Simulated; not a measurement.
Cs$_{2}$Ni$_{3}$S$_{4}$. A set of calculations on one system.

Space group Fmmm; not relaxed (largest force 0.4 eV/Å); the calculation finds a residual pressure of about −3 GPa at this fixed cell; computed without spin polarisation. The cell comes from a database of computed structures, not from a measurement.

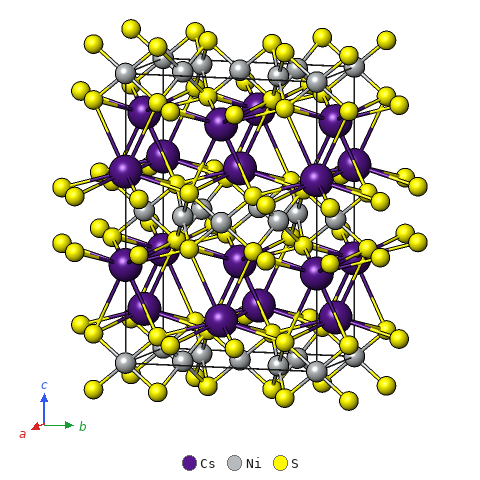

The conventional cell.

```
Cs Ni S
1.0
     5.97505    0.00000    0.00000
     0.00000   10.13378    0.00000
     0.00000    0.00000   14.69240
Cs Ni S
8 12 16
Direct
  0.00000 0.00000 0.66115
  0.50000 0.50000 0.66115
  0.00000 0.50000 0.16115
  0.50000 0.00000 0.16115
  0.00000 0.50000 0.83885
  0.50000 0.00000 0.83885
  0.00000 0.00000 0.33885
  0.50000 0.50000 0.33885
  0.00000 0.50000 0.50000
  0.50000 0.00000 0.50000
  0.00000 0.00000 0.00000
  0.50000 0.50000 0.00000
  0.25000 0.75000 0.50000
  0.75000 0.25000 0.50000
  0.25000 0.25000 0.00000
  0.75000 0.75000 0.00000
  0.25000 0.25000 0.50000
  0.75000 0.75000 0.50000
  0.25000 0.75000 0.00000
  0.75000 0.25000 0.00000
  0.00000 0.16773 0.90362
  0.50000 0.66773 0.90362
  0.00000 0.66773 0.40362
  0.50000 0.16773 0.40362
  0.00000 0.66773 0.59638
  0.50000 0.16773 0.59638
  0.00000 0.16773 0.09638
  0.50000 0.66773 0.09638
  0.00000 0.83228 0.90362
  0.50000 0.33228 0.90362
  0.00000 0.33228 0.40362
  0.50000 0.83228 0.40362
  0.00000 0.33228 0.59638
  0.50000 0.83228 0.59638
  0.00000 0.83228 0.09638
  0.50000 0.33228 0.09638
```

These are results of DFT PBEsol, scalar-relativistic, plane waves, PAW, not measurements.

Core electrons are frozen (PAW), so the maps are meaningful between the atoms, not at the nuclei.

### 1. Bonding charge

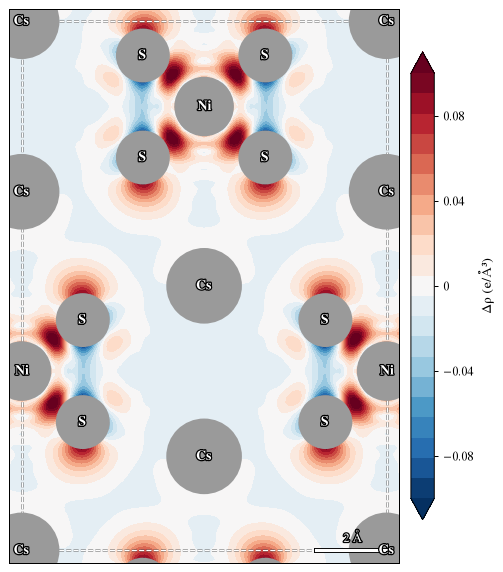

Deformation density (self-consistent density less superposed neutral spherical atoms): a map on the (100) plane of the conventional cell, with grey discs over the atomic cores. Cores are masked to 1.0 Å (Cs), 0.8 Å (Ni) and 0.7 Å (S).

Where does charge go when the atoms form this crystal?

Answer. Ni–S (2.21 Å): Δρ is +0.09 e/Å³ at the midpoint, with a peak of 0.11 e/Å³ 1.0 Å from S: charge gathers in the bond, as in covalent bonding. Ni–Ni (2.94 Å): Δρ is about zero at the midpoint (this contact isn't in the plane drawn). Cs–S (3.50 Å): Δρ is about zero at the midpoint, so little or no bond charge builds up halfway. Over the whole cell, outside the masked cores, the largest gain, 0.11 e/Å³, lies 0.9 Å from a sulfur nucleus and 1.3 Å from a nickel one, and the largest loss lies at the edge of the masked core of S. The rearranged charge, half the integral of |Δρ|, is about 0.19 e an atom. Bader charges: Cs +0.78, Ni +0.39 and S −0.68 e.

### 2. States by energy

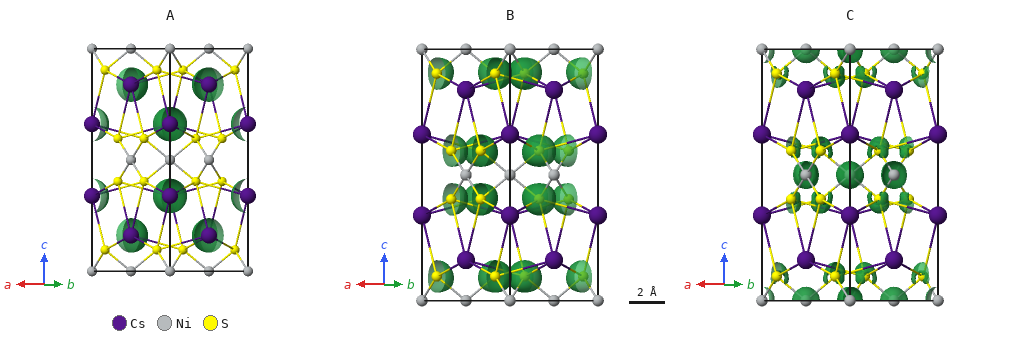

Cs$_{2}$Ni$_{3}$S$_{4}$: densities of the states in three energy windows, as isosurfaces (each at a level of its own) in the conventional cell.

The windows, about the valence-band maximum, are −12.6 to −12.0 eV, −9.1 to −8.1 eV and −5.8 to −0.7 eV. Which panel shows which?

Answer. Panel A: −9.1 to −8.1 eV, a separate group of bands, mainly Cs 5p (95 %).
Panel B: −12.6 to −12.0 eV, a separate group of bands (semicore or deep states), mainly S 3s (90 %).
Panel C: −5.8 to −0.7 eV, a separate group of bands, mainly Ni 3d (50 %) and S 3p (40 %).
The characters are Löwdin shares on a minimal set of atomic orbitals.

### 3. Taking out a sublattice

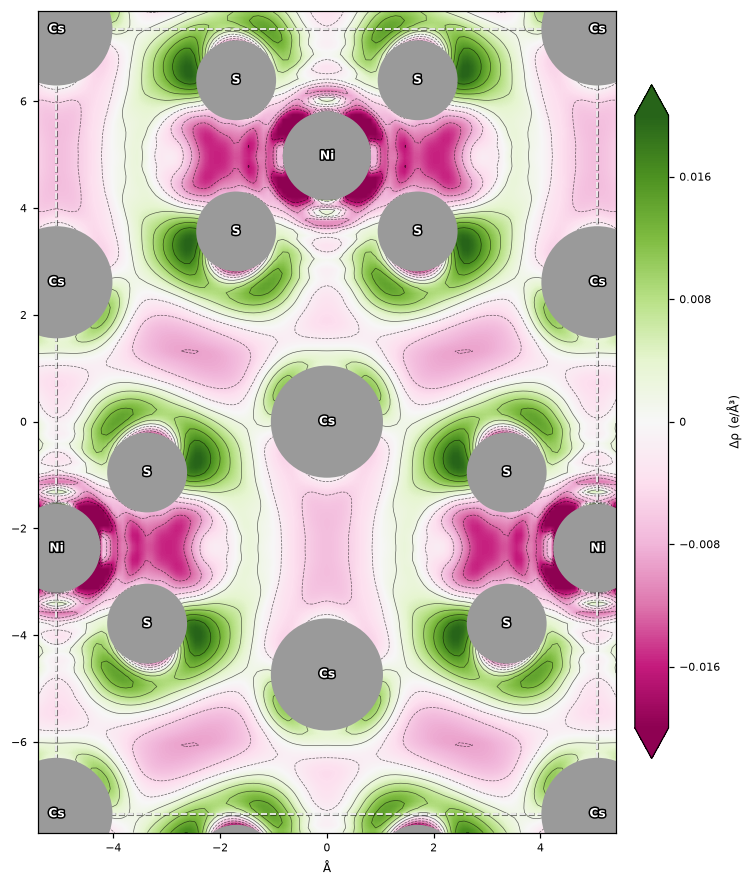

Density of the crystal less the densities of its Cs sublattice and of the rest (Ni and S), each computed alone with the atoms in place (the rest with spin, the Cs sublattice without): a map on the (100) plane of the conventional cell, with grey discs over the atomic cores. Cores are masked to 1.0 Å (Cs), 0.8 Å (Ni) and 0.7 Å (S).

What does the difference density show?

Answer. Over the whole cell, outside the masked cores, the largest gain lies at the edge of the masked core of Ni, and the largest loss lies at the edge of the masked core of Ni. About 0.4 e is rearranged for each Cs atom. By Bader's partition Cs carries +0.78 e, so it gives electrons to the rest.

What is E(crystal) − E(Cs sublattice) − E(rest) for each Cs atom?

Answer. E(crystal) − E(Cs sublattice) − E(rest) is −3.2 eV for each Cs atom (negative: bound). The references are the frozen sublattices, not the elements, so this isn't a formation energy. A moment in a sublattice run without spin would make it less negative.

### 4. Putting it together

Charge passes from Cs (Pauling electronegativity 0.79, the largest loss an atom) to S (2.58, the largest gain), the direction that the scale predicts; the Bader charges fall short of whole formal charges, as they usually do.

Run times: 54 s (base cell), 25 s (state densities), 86 s (the rest) and 9.1 s (sublattice Cs), on 2 threads of Arm Neoverse V2, with other jobs on the host.
